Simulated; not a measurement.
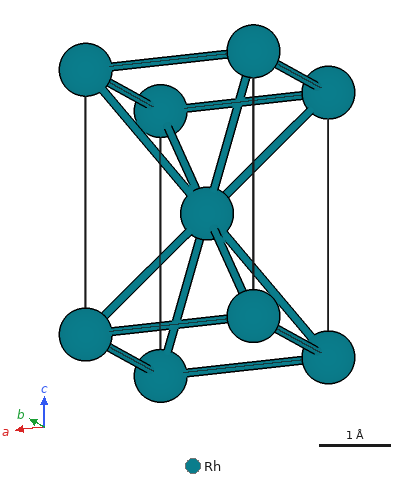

Shown here is a ball-and-stick view of the crystal, taken from a general direction. The parallelepiped is the conventional unit cell.

Edges and angles: a = 2.622 Å, b = 2.622 Å, c = 3.898 Å, α = 90.00°, β = 90.00°, γ = 90.00°.

Bonding distances used: Rh–Rh up to 2.94 Å (cut-off distances).

Determine the atoms per cell.

Answer. 2 (rhodium), counting shared atoms by their share.

What lattice type does the structure have?

Answer. Body-centred tetragonal.

Which of the 230 space groups is it?

Answer. I4/mmm (No. 139), with Rh on 2a.

What is the topology of the bonding, in broad terms?

Answer. The bonds build a three-dimensional framework.

The model was built from a structure as deposited in the Crystallography Open Database. The cell was then strained or its atoms displaced on purpose. It went into a calculation with the program.

Timing: the PBEsol single point behind this took 5.1 s of wall time on one thread of Intel Xeon Platinum 8488C (Sapphire Rapids), with a peak memory of 0.44 GiB. The host was shared, so the time is rough. The program was a development build.
